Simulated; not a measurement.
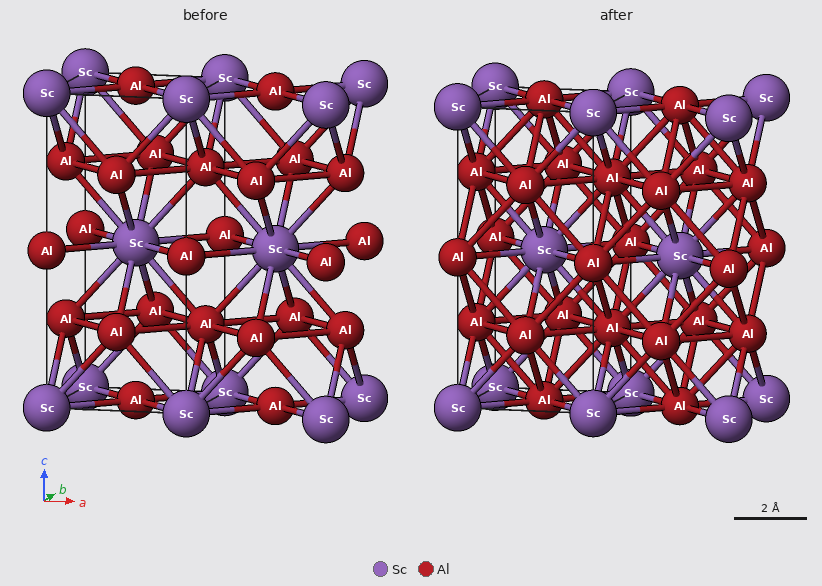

Left: a symmetric starting cell of ScAl3. Right: the same structure after one change, at the same scale. A ball-and-stick model of the conventional cell (2 times the calculation's cell), repeated 2 × 1 × 1 with one cell outlined, seen slightly off an axis. Lengths and directions refer to the drawn axes.

The calculation used DFT PBE, scalar-relativistic, plane waves, PAW. Settings: plane-wave cutoff 420 eV; k-point mesh 14 × 14 × 14; occupations gaussian; smearing width 0.1 eV; no spin polarisation.

> What was changed?

The cell is strained by −4.3 % along c and −2.8 % across it (volume −9.7 %), the atoms keeping their fractional coordinates. No relaxation follows. The starting cell wasn't computed here and needn't be at equilibrium, so the pressure needn't be due to the change alone.

> And its effect?

Among the bonded contacts that change: Al–Al 2.990 → 2.881 Å, Al–Sc 2.990 → 2.881 Å, Al–Sc 2.847 → 2.766 Å, Al–Al 2.847 → 2.766 Å. The space group stays I4/mmm (No. 139). The pressure is 9.8 GPa (not all of it need come from the change, since the unchanged cell can be under pressure at this level too). The principal stresses (compression positive) are 10.5 GPa along c and 9.4 GPa across it. All forces vanish by symmetry.

Cost: the PBE single point behind this (4 atoms in its input) took 44 s on one thread (processor not recorded). Launch command: `dft run input.yaml --threads 1 --pin off --max-ram 1331MiB --backend cpu --events-out ev --progress --plain --runs-dir out`. The program was a development build.
